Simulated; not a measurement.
**ZrO₂: density, localisation and related maps**

Input file:

```
crystal:
  lattice:
    - [3.5961, 0.0, 0.0]
    - [0.0, 3.5961, 0.0]
    - [0.0, 0.0, 5.177]
  atoms:
    - { symbol: Zr, position: [-0.0065478312, -0.0065478312, 0.0] }
    - { symbol: Zr, position: [0.5, 0.5, 0.5] }
    - { symbol: O, position: [0.0, 0.5, 0.203] }
    - { symbol: O, position: [0.0, 0.5, 0.703] }
    - { symbol: O, position: [0.5, 0.0, 0.297] }
    - { symbol: O, position: [0.5, 0.0, 0.797] }
basis:
  ecutwfc: 420
kpoints:
  mp_grid: { grid: [6, 6, 6] }
hamiltonian:
  xc: pbe
scf:
  occupations: { method: gaussian, width: 0.05 }
output:
  forces: true
  stress: true
  eigenvalues: true
  write_density: true
  write_potential: true
  elf: true
  volumetric_format: npy
```

Run with:

```sh
dft run input.yaml --threads 2 --pin off --max-ram 5120MiB --backend cpu --events-out ev --progress --plain --runs-dir out
```

Below, planes, directions and counts refer to the conventional cell (a = 5.09 Å, b = 5.09 Å, c = 5.18 Å, α = 90.00°, β = 90.00°, γ = 90.00°).

Space group C2; changed on purpose from its base cell (atom 1 (Zr) moved -0.033 A along Cartesian [1 1 0]); computed pressure about 5 GPa in this cell.

Method: DFT PBE, scalar-relativistic, plane waves, PAW.

Core electrons are frozen (PAW), and the valence fields are smoothed inside the atomic spheres.

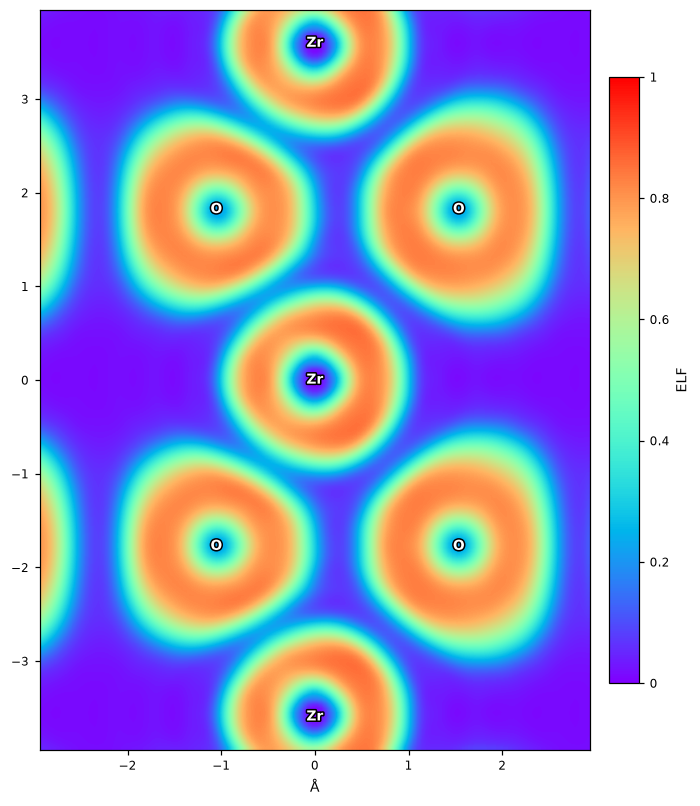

Figure 1. ELF on the (11̄0) plane of the conventional cell.

> Interpret the plot.

The plane passes through Zr and O nuclei. Zr–O (2.06 Å): the ELF peaks at about 0.85 in the valence shell of O, 0.6 Å from its nucleus, and drops to about 0.25 between the two atoms (no localised pair shows between them). Zr–O (2.10 Å): the ELF peaks at about 0.85 in the valence shell of O, 0.6 Å from its nucleus, and drops to about 0.20 between the two atoms; no shared electron pair shows on this line. Zr–O (2.35 Å): the ELF peaks at about 0.85 in the valence shell of O, 0.6 Å from its nucleus, and drops to about 0.15 between the two atoms: no shared electron pair shows on this line. The features right at Zr lie inside the PAW spheres, where the map follows smoothed inner orbitals and isn't to be read closely.

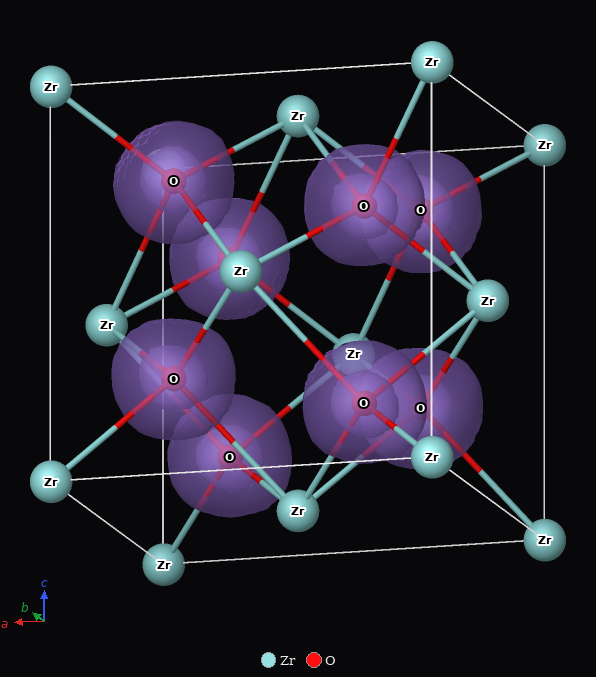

Figure 2. Isosurface of the ELF at 0.75 (purple), seen at an oblique angle. Only the valence region is drawn (cores and ρ < 0.01 e/Å³ removed). Sticks mark near contacts.

> Where are the electrons localised?

At this value the surface marks out eight regions wrapped around O (the valence shell of each), counted in one cell of 12 atoms. Regions shared between cells count once.

> Does the calculation give a band gap?

It is gapped, with a Kohn–Sham gap of 4.0 eV on the k-point mesh, an upper bound to the gap of this method.

Run time: the PBE single point behind this (6 atoms in its input) took 2.1 s of wall time on 2 threads of AMD EPYC 9R45 (Zen 5), with a peak memory of 0.45 GiB. The host was shared, and the program was a development build.
